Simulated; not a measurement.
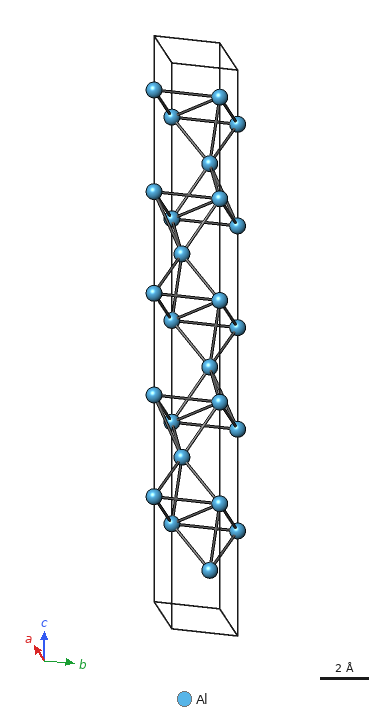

The figure gives a ball-and-stick picture of the atoms, viewed from a general direction. Atoms at the boundary of the conventional unit cell (the box) are drawn once for each face, edge or corner they touch.

Al, space group P3m1 (No. 156), a = 2.85 Å, b = 2.85 Å, c = 26.11 Å, α = 90.00°, β = 90.00°, γ = 120.00°.

Electronic-structure method: DFT PBE, scalar-relativistic, plane waves, PAW. Parameters: wavefunction cutoff 420 eV, a 12×12×1 k-point grid, Gaussian smearing of 0.1 eV, no spin polarisation.

### Metal or not?

No gap: in this calculation bands cross the Fermi level.

### Which way would the volume go on relaxing?

The computed pressure is -0.6 GPa (stretched: it would shrink).

It goes back to a structure based on an entry of the Materials Project, from which, or from its relaxed cell, a slab was cut. Earlier steps of the study, as a rule a relaxation of our own, may have changed the cell and positions, so they can lie some per cent off the listed ones. It was run through an electronic-structure code as a DFT input.

Cost: the PBE single point behind this (10 atoms in its input) took 15 s on one thread of AMD EPYC 7571, with a peak memory of 0.4 GiB. Command: `dft run input.yaml --threads 1 --pin off --max-ram 2560MiB --backend cpu --events-out ev --progress --plain --runs-dir out`. The host was shared with other jobs. The program was a development build.
